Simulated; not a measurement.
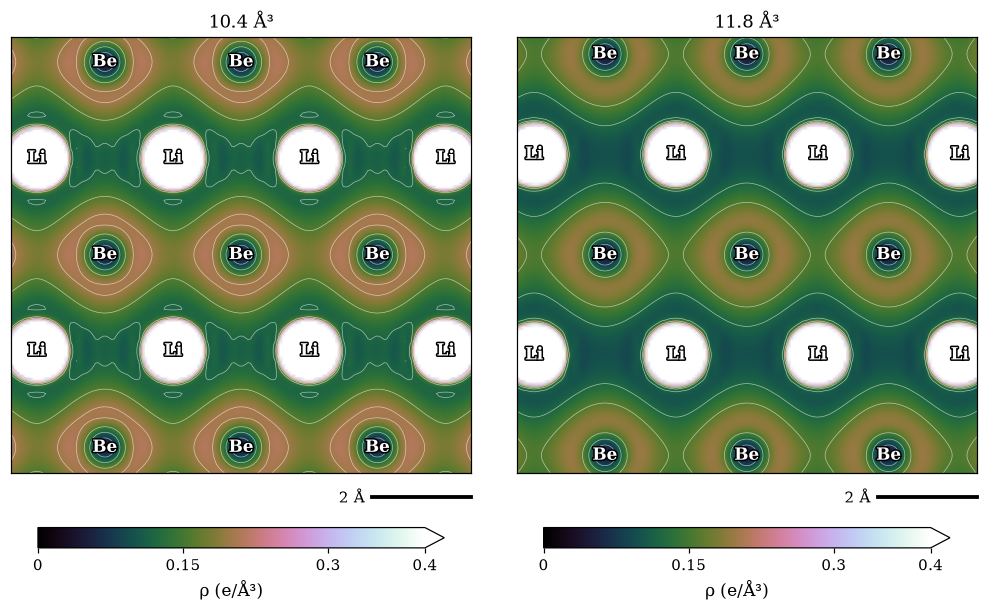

LiBe. The valence pseudo-density of cells scaled evenly to different volumes (given per atom above each panel), on the (110) plane of each (indices in the axes of the cell below), at one length scale and on one colour scale.

A structure from a database of computed crystals, not necessarily the ambient phase.

Theory: Kohn-Sham DFT of a periodic cell, PBE, built-in PAW.

The largest cell:

```yaml
crystal:
  lattice:
    - [2.86629, 0.00000, 0.00000]
    - [0.00000, 2.86629, 0.00000]
    - [0.00000, 0.00000, 2.86629]
  atoms:
    - { symbol: Be, position: [0.50000, 0.50000, 0.50000] }
    - { symbol: Li, position: [0.00000, 0.00000, 0.00000] }
```

| volume (Å³/atom) | Li–Be contact in the plane (Å) | ρ at its midpoint (e/Å³) | pressure (GPa) | 
| --- | --- | --- | --- |
| 10.44 | 2.385 | 0.150 | 3.8 | 
| 10.89 | 2.418 | ? | ? | 
| 11.77 | 2.482 | 0.132 | −2.2 | 

What values belong in the row with question marks?

Answer. Over the known rows ln ρ falls by 1.32 per Å of Li–Be distance (the line through the two), which gives 0.144 e/Å³ at 2.418 Å; the calculation gives 0.144 e/Å³. For the pressure, a straight line in volume between the neighbouring rows gives 1.8 GPa; the calculation gives 1.4, lower because pressure rises ever faster on compression.

Timing: 3 timed runs behind this (PBE single point; inputs of 2 atoms) took 0.5 to 0.54 s of wall time each, on 2 threads of Intel Xeon 6975P-C (Granite Rapids). Launch command: `dft run input.yaml --threads 2 --pin off --max-ram 5120MiB --backend cpu --events-out ev --progress --plain --runs-dir out`. The hosts were shared, and the program was a development build.
